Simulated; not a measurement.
System: Ti3Al.

```
Ti Al
1.0
     5.75534    0.00000    0.00000
    -2.87767    4.98427    0.00000
     0.00000    0.00000    4.65414
Ti Al
6 2
Direct
  0.83021 0.16979 0.25000
  0.66042 0.83021 0.75000
  0.83021 0.66042 0.25000
  0.16979 0.83021 0.75000
  0.33958 0.16979 0.25000
  0.16979 0.33958 0.75000
  0.33333 0.66667 0.25000
  0.66667 0.33333 0.75000
```

Space group P6₃/mmc; started from the database_194 prototype, which need not be the ambient phase; computed without spin polarisation.

These are results of DFT PBE, scalar-relativistic, plane waves, PAW, not measurements.

Question: What will maps of the valence pseudo-density and electron localisation function show?

Answer: Ti–Ti (2.82 Å): the density is about 0.22 e/Å³ at the midpoint; the ELF is about 0.25 at the midpoint (no shared electron pair shows on this line).
Ti–Ti (2.93 Å): the density is about 0.19 e/Å³ at the midpoint; the ELF is about 0.25 at the midpoint (no shared electron pair shows on this line).
The ELF has a maximum of about 0.75 in the space between the atoms, on no atom or two-centre bond.

Question: Does the calculation give a band gap?

Answer: It has no gap at the Fermi level in this calculation.

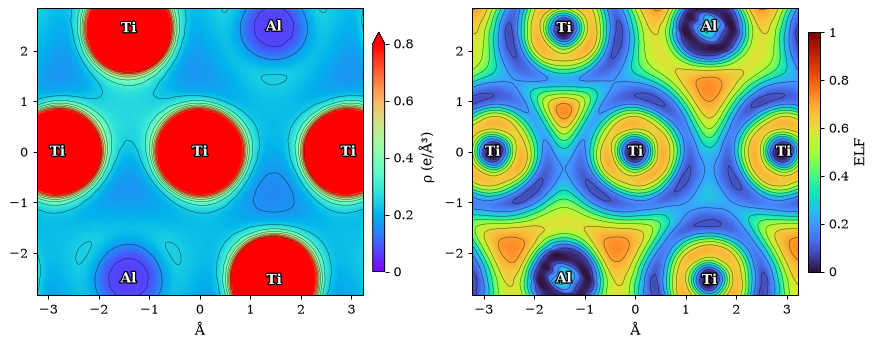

Computed valence pseudo-density and electron localisation function on the (001) plane of the conventional cell, in this order. 

In a PAW calculation such maps are meaningful between the atoms, not at the nuclei.

Cost: the PBE cell relaxation behind this (8 atoms in its input) took 93 s of wall time on one thread of Arm Neoverse V2, with a peak memory of 0.68 GiB. Launch command: `dft run input.yaml --threads 1 --pin off --max-ram 2560MiB --backend cpu --events-out ev --progress --plain --runs-dir out`. The host was shared, and the program was a development build.
